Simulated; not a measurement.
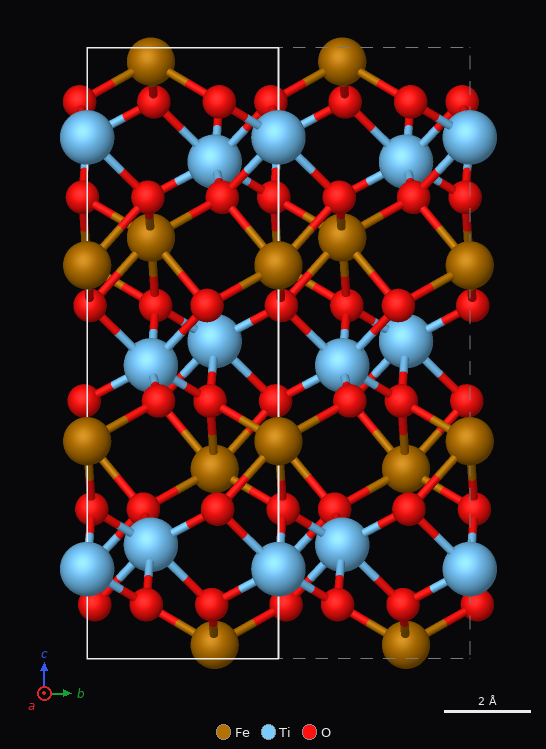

An orthographic ball-and-stick view of the structure, along the a axis. The solid frame is a single conventional unit cell within a 1×2×1 block.

Lattice: a = 5.16 Å, b = 5.16 Å, c = 14.26 Å, α = 90.00°, β = 90.00°, γ = 120.00°.

A stick is drawn for Fe–O up to 2.57 Å, O–Ti up to 2.39 Å (cut-off distances).

The composition is TiFeO3.

What lattice type does the structure have?

Rhombohedral (trigonal R) lattice; the crystal system is trigonal.

To which atoms is each O bonded?

Two Fe and two Ti (about 2.1 to 2.2 Å to Fe, 1.9 to 2.1 Å to Ti).

What is Fe bonded to?

Six O in a distorted octahedral arrangement at about 2.1 to 2.2 Å. Not all metal-metal contacts are counted.

Shown is a measured structure from the Crystallography Open Database, scaled to 102.8 % of the listed volume, as it stood before any relaxation. It went into a calculation with the program.

Cost: the run behind this (10 atoms in its input) took 1.9 min of wall time on 2 threads (processor not recorded). The program was a development build.
